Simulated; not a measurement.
Read the following structure.

```
Ag
1.0
     3.39409    0.00000    0.00000
     0.00000    3.39409    0.00000
     0.00000    0.00000    3.31131
Ag
2
Direct
  0.00000 0.00000 0.00000
  0.50000 0.50000 0.50000
```

Say what kind of structure these coordinates give.

The element is silver. It belongs to space group I4/mmm (No. 139) and has a body-centred tetragonal lattice. The cell holds two atoms. Taking every contact within bonding distance, one finds Ag 8.

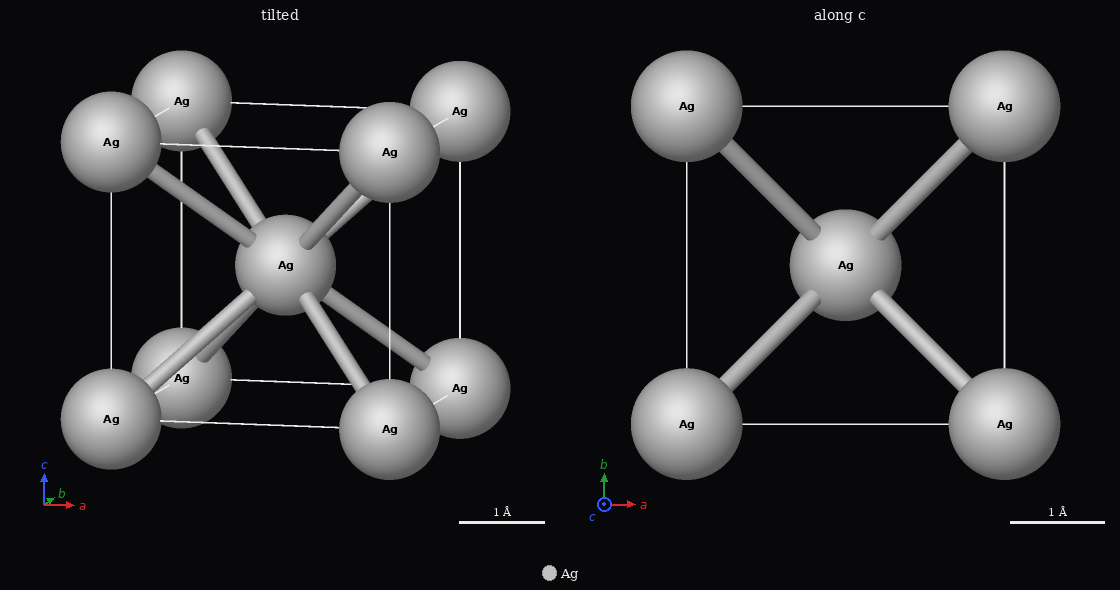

Ball-and-stick drawing of the structure, looking slightly off an axis and along the c axis. The frame is the conventional unit cell; atoms at its boundary are shown with their periodic copies. Colours: silver light grey.

Its origin is a structure listed in the Materials Project. The cell was then strained or its atoms displaced on purpose. A calculation with the program used it as input.

At this level of theory the run's own cell isn't at rest (stretched, at -7 GPa), so its distances can differ from those at equilibrium, the more so the softer the solid.

The r2SCAN single point behind this needed 11 s of wall time on one thread of Intel Xeon 6975P-C (Granite Rapids), with a peak memory of 0.53 GiB. The command was `dft run input.yaml --threads 1 --pin off --max-ram 2560MiB --backend cpu --events-out ev --progress --plain --runs-dir out`. The host was shared, so the time is rough. The program was a development build.
